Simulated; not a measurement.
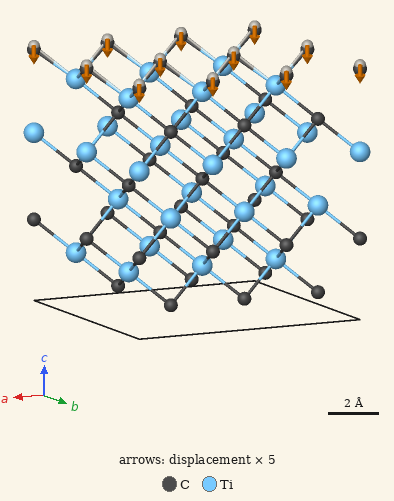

This is a constrained relaxation of a slab of composition Ti4C5 (cut from the Fm-3m phase). The starting structure is drawn faded, the final one solid; orange arrows show the displacements, magnified 5 times.

The picture is a ball-and-stick view of the 3 × 2 repeat of the cell, outlined in the plane, without the vacuum, seen from a free direction.

Case: clean slab, lower half held. The slab is the (1 1 1) face of TiC. 4 atoms are held fixed.

Computed with an electronic-structure code, DFT r2SCAN, scalar-relativistic, plane waves, PAW.

Input
```yaml
crystal:
  lattice:
    - [3.060358149, 0.0, 0.0]
    - [-1.5301790745, 2.6503479017, 0.0]
    - [0.0, 0.0, 26.9950878602]
  atoms:
    - { symbol: C, position: [0.3333333333, 0.6666666667, 0.3148720998] }
    - { symbol: Ti, position: [0.6666666667, 0.3333333333, 0.3611540749] }
    - { symbol: C, position: [0.0, 0.0, 0.4074360499] }
    - { symbol: Ti, position: [0.3333333333, 0.6666666667, 0.453718025] }
    - { symbol: C, position: [0.6666666667, 0.3333333333, 0.5] }
    - { symbol: Ti, position: [0.0, 0.0, 0.546281975] }
    - { symbol: C, position: [0.3333333333, 0.6666666667, 0.5925639501] }
    - { symbol: Ti, position: [0.6666666667, 0.3333333333, 0.6388459251] }
    - { symbol: C, position: [0.0, 0.0, 0.6851279002] }
basis:
  ecutwfc: 500
kpoints:
  mp_grid: { grid: [12, 12, 1] }
hamiltonian:
  xc: r2scan
scf:
  occupations: { method: gaussian, width: 0.1 }
output:
  forces: true
  eigenvalues: true
  write_density: true
  write_potential: true
  elf: true
  volumetric_format: npy
relax:
  adjacent_minimum: "off"
  f_tol: 0.03
  max_steps: 70
  constraints: [{ sites: [0, 1, 2, 3] }]
efield:
  axis: 3
  dipole_correction: true
  ramp_width: 0.04
```

Command:
```bash
dft run input.yaml --threads 2 --pin off --max-ram 5120MiB --backend cpu --events-out ev --progress --plain --runs-dir out
```

> Atoms of which element are displaced furthest, and by how much?

Carbon: up to 0.16 Å, against 0.00 Å for titanium.

> What happened in the run?

The atom that moves furthest is C9 (0.16 Å along the normal (−c)). Ti stays in place. The lattice vectors keep their values. Among the contacts that change: Ti8–C9 2.164 → 2.073 Å, C7–Ti8 2.164 → 2.173 Å, Ti6–Ti8 3.060 → 3.066 Å. Bond angles that change, for instance: C9–Ti8–C9 90.0° → 95.2°, Ti8–C9–Ti8 90.0° → 95.2°, C7–Ti8–C9 180.0° → 175.9°. Over 4 geometry steps the energy falls by 93.3 meV per cell of the calculation. Largest force component left free by the constraints: 1.1 eV/Å at the start, 0.0085 eV/Å at the end.

A run of the r2SCAN relaxation behind this (9 atoms in its input) needed 1.9 min of wall time on 2 threads of Arm Neoverse V1, with a peak memory of 0.94 GiB. The host was shared with other jobs. The program was a development build.
